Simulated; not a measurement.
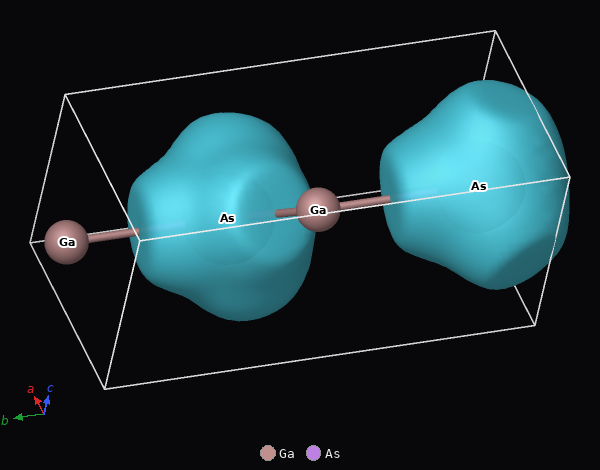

Figure. GaAs. Isosurface of the electron localisation function at 0.55 (cyan), seen at an oblique angle. Core shells and regions of very low density are left out. Sticks mark near contacts.

Space group P2₁; a structure from a database of computed crystals, not necessarily the ambient phase; changed on purpose from its base cell (engineering shear strain xy -0.0700, equal normal strain along x and y +0.0700); not relaxed (largest force 0.3 eV/Å); computed pressure about −5 GPa in this cell; PAW files of the earlier set (soft_1).

The calculation used DFT PBE, scalar-relativistic, plane waves, PAW.

Core electrons are frozen (PAW), and the valence fields are smoothed inside the atomic spheres.

**Where are the electrons localised?**

The surface consists of two regions on As in which the atom's valence shell and bonds are merged, counted in one cell of 4 atoms. Any copies at cell faces, edges or corners count once.

Values along some short contacts:
Ga–As (2.50 Å): the ELF peaks at about 0.80 between the atoms; a shared electron pair. Ga–As (2.57 Å): the ELF peaks at about 0.80 between the atoms (localised, covalent bonding).

The PBE single point behind this (4 atoms in its input) took 2.7 min on one thread of Arm Neoverse N1, with a peak memory of 0.63 GiB. Command: `dft run input.yaml --threads 1 --pin off --max-ram 2048MiB --backend cpu --events-out ev --progress --plain --runs-dir out`. The host was shared, and the program was a development build.
